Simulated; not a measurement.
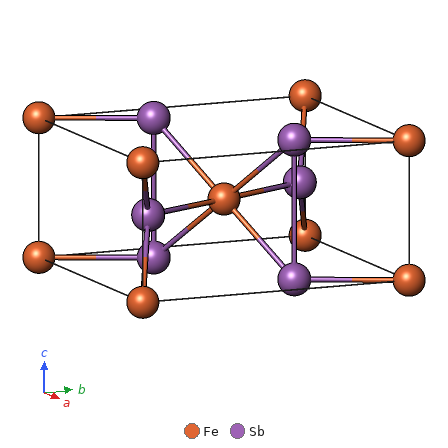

System: FeSb₂, space group Pnn2 (No. 34). The picture shows the cell.

The given structure:
```yaml
crystal:
  lattice:
    - [5.83280, 0.00000, 0.00000]
    - [0.00000, 6.53760, 0.00000]
    - [0.00000, 0.00000, 3.19730]
  atoms:
    - { symbol: Fe, position: [0.00000, 0.00000, 0.00000] }
    - { symbol: Fe, position: [0.50000, 0.50000, 0.50000] }
    - { symbol: Sb, position: [0.18750, 0.35790, 0.00270] }
    - { symbol: Sb, position: [0.81250, 0.64210, 0.00270] }
    - { symbol: Sb, position: [0.31250, 0.85790, 0.50270] }
    - { symbol: Sb, position: [0.68750, 0.14210, 0.50270] }
```

One of the inputs:
```
crystal:
  lattice:
    - [5.8328, 0.0, 0.0]
    - [0.0, 6.5376, 0.0]
    - [0.0, 0.0, 3.1973]
  atoms:
    - { symbol: Fe, position: [0.0, 0.0, 0.0], spin: 5.0 }
    - { symbol: Fe, position: [0.5, 0.5, 0.5], spin: 5.0 }
    - { symbol: Sb, position: [0.1875, 0.3579, 0.0027] }
    - { symbol: Sb, position: [0.8125, 0.6421, 0.0027] }
    - { symbol: Sb, position: [0.3125, 0.8579, 0.5027] }
    - { symbol: Sb, position: [0.6875, 0.1421, 0.5027] }
basis:
  ecutwfc: 420
kpoints:
  mp_grid: { grid: [6, 6, 12] }
hamiltonian:
  xc: pbe
scf:
  occupations: { method: gaussian, width: 0.1 }
  lower_state_search: "off"
output:
  forces: true
  stress: true
  eigenvalues: true
  populations: true
magnetization:
  spin_polarized: true
```

Command:
```bash
dft run input.yaml --threads 1 --pin off --max-ram 2560MiB --backend cpu --events-out ev --progress --plain --runs-dir out
```

Method: several magnetic starts of one crystal ranked at fixed atoms, signs over the magnetic atoms (u up, d down); plane-wave DFT of a periodic cell. Level: PBE.

cell charge 0 e; exact exchange fraction 0; potentials PAW default; wave cutoff 420 eV; k mesh 6x6x12; occupation rule Gaussian; occupation width 0.1 eV.

Key: 1 = non-magnetic; 2 = parallel large; 3 = antiferromagnetic (signs ud).

What does the calculation give for the energy above the lowest of each magnetic start?

Among these starts the lowest is no. 3; the next, no. 1, is 1.174 meV/atom higher.

| magnetic start | energy above the lowest (meV/atom) | largest site moment (μB) | final order |
| --- | --- | --- | --- |
| no. 1 | 1.174 | 0.000 | non-magnetic |
| no. 2 | 9.332 | 0.900 | ferromagnetic |
| no. 3 | 0.000 | 1.255 | antiferromagnetic |

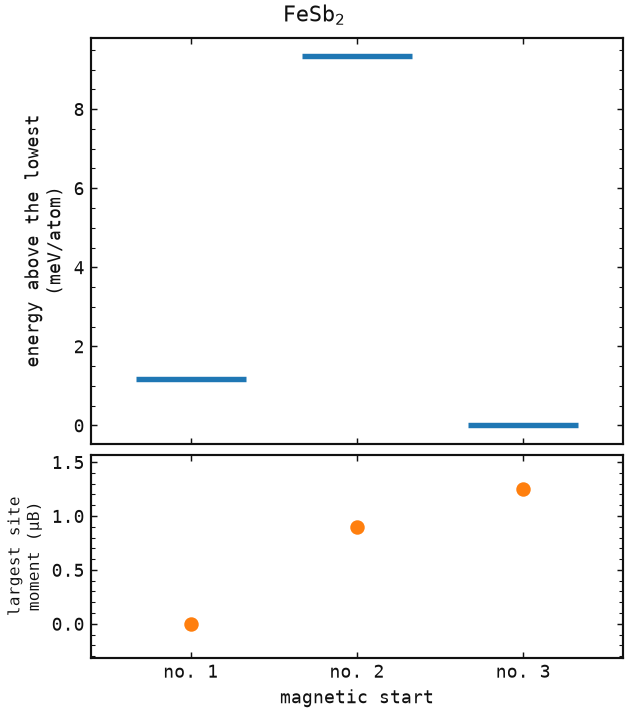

Timing: 3 timed runs behind this (PBE single point; inputs of 6 atoms) took 75 s to 6.2 min of wall time each, on one thread of Intel Xeon Platinum 8259CL (Skylake/Cascade Lake). The hosts were shared, and the program was a development build.
